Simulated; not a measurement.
# CuPt7: what the electrons do

Space group Fm-3m; the calculation finds a residual pressure of about 8 GPa at this fixed cell.

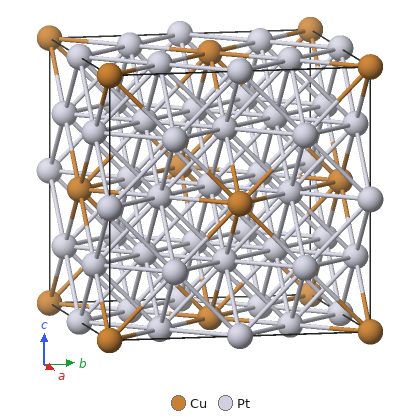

The conventional cell.

The calculation's input:

```
crystal:
  lattice:
    - [0.0, 3.89455, 3.89455]
    - [3.89455, 0.0, 3.89455]
    - [3.89455, 3.89455, 0.0]
  atoms:
    - { symbol: Cu, position: [0.0, 0.0, 0.0] }
    - { symbol: Pt, position: [0.5, 0.5, 0.5] }
    - { symbol: Pt, position: [0.5, 0.0, 0.0] }
    - { symbol: Pt, position: [0.5, 0.0, 0.5] }
    - { symbol: Pt, position: [0.0, 0.5, 0.5] }
    - { symbol: Pt, position: [0.0, 0.5, 0.0] }
    - { symbol: Pt, position: [0.5, 0.5, 0.0] }
    - { symbol: Pt, position: [0.0, 0.0, 0.5] }
basis:
  ecutwfc: 420
  fft_grid_basis: typed
kpoints:
  mp_grid: { grid: [8, 8, 8] }
hamiltonian:
  xc: pbe
  pseudopotentials: { kind: paw }
scf:
  occupations: { method: gaussian, width: 0.05 }
output:
  forces: true
  stress: true
  eigenvalues: true
  bader: true
  write_density: true
  volumetric_format: npy
  elf: true
```

Launched as:

```sh
dft run input.yaml --threads 2 --pin off --max-ram 4096MiB --backend cpu --events-out ev --progress --plain --runs-dir out
```

The picture shows the conventional cell (a = 7.79 Å, b = 7.79 Å, c = 7.79 Å, α = 90.00°, β = 90.00°, γ = 90.00°).

The calculation used DFT PBE, scalar-relativistic, plane waves, PAW.

Core electrons are frozen (PAW), so the maps are meaningful between the atoms, not at the nuclei.

Part 1: Bonding charge

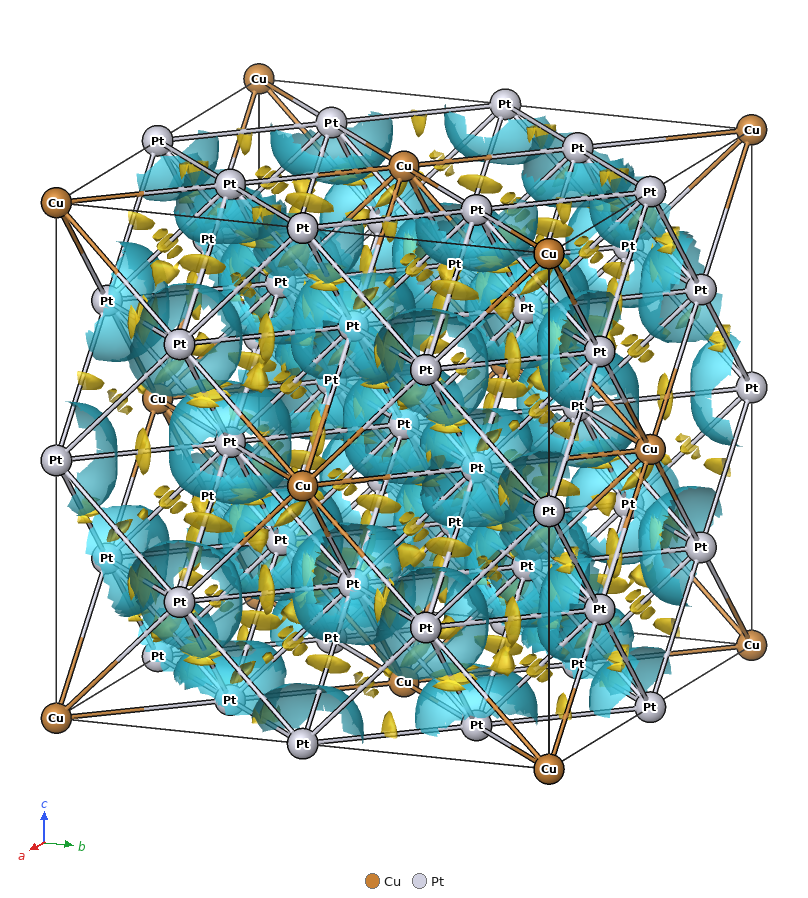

Density of the crystal less the sum of free-atom densities: yellow surfaces at +0.05 and cyan ones at −0.05 e/Å³, in the conventional cell seen slightly off an axis (the regions close to the nuclei are left out). Cores are masked to 0.9 Å (Cu) and 0.9 Å (Pt).

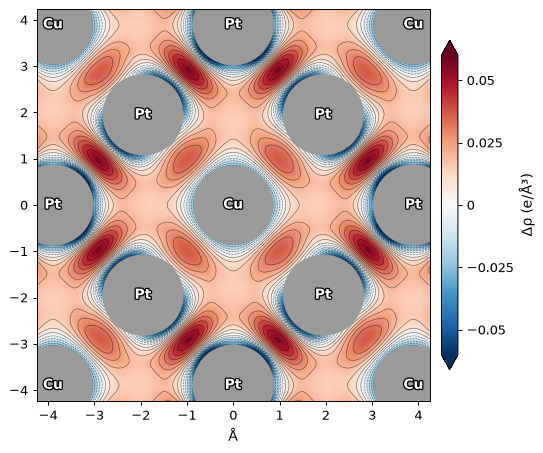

Also shown: a map on the (010) plane of the conventional cell, with grey discs over the atomic cores.

> What does the deformation density say about the bonding?

Cu–Pt (2.75 Å): Δρ is +0.04 e/Å³ at the midpoint.
- Pt–Pt (2.75 Å): Δρ is +0.05 e/Å³ at the midpoint.
- Over the whole cell, outside the masked cores, the largest gain, 0.05 e/Å³, lies 1.4 Å from a platinum nucleus, and the largest loss lies at the edge of the masked core of Pt.
- In all about 0.30 e an atom is rearranged against the free atoms.
- Bader charges: Cu +0.45 and Pt −0.07 to 0.00 e. Among metals such charges hang on how the charge between the atoms is shared out.

Part 2: One group of states

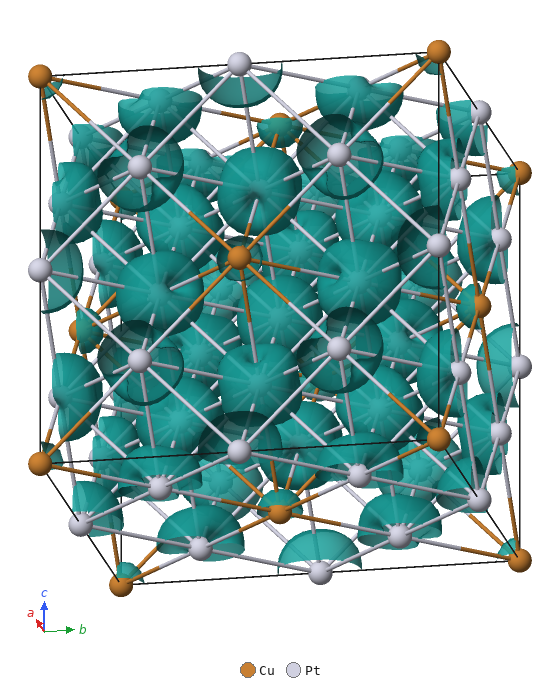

Density of the Kohn–Sham states from −0.25 to +0.25 eV about the Fermi level (the states at the Fermi level), scaled to one electron a cell: teal surface at 0.02 1/Å³, in the conventional cell seen at an oblique angle.

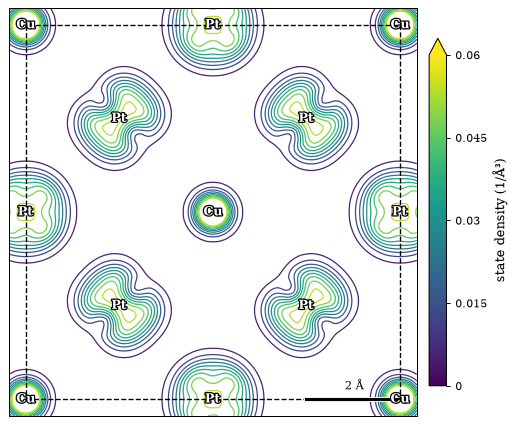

The same field as a map on the (010) plane of the conventional cell.

> What is the character of these states?

Löwdin projections on the PAW files' atomic orbitals give Pt 5d (95 %).
- In space (atomic cells sized by Bader volumes) the density divides as Pt over 95 % and Cu little.
- It nearly vanishes midway along the shortest Cu–Pt contact.
- It nearly vanishes midway along the shortest Pt–Pt contact.

Part 3: Change of volume

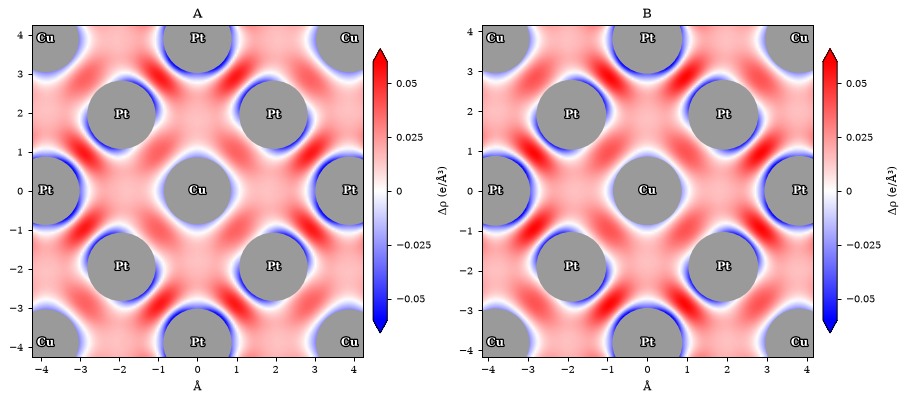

CuPt7: deformation density on the (100) plane of the conventional cell at two volumes, with the same fractional coordinates and one colour scale. Grey discs cover the cores. Panel B has 94 % of the volume of panel A.

> What changes between the database cell and the scaled one?

From A to B, Cu–Pt goes from 2.75 to 2.70 Å, and Δρ at its midpoint from +0.037 to +0.040 e/Å³.
From A to B, Pt–Pt goes from 2.75 to 2.70 Å, and Δρ at its midpoint from +0.05 to +0.06 e/Å³.
The pressure is 8 GPa in A and 28 GPa in B.
The rearranged charge is 0.30 e an atom in A and 0.30 e in B.

Part 4: Putting it together

The two pressures give a mean stiffness −ΔP/Δln V of about 327 GPa over this range, with the atoms held at their fractional positions.

Run times: 53 s (base cell), 24 s (state densities) and 56 s (scaled cell), on 2 threads of Arm Neoverse N1, on a shared host.
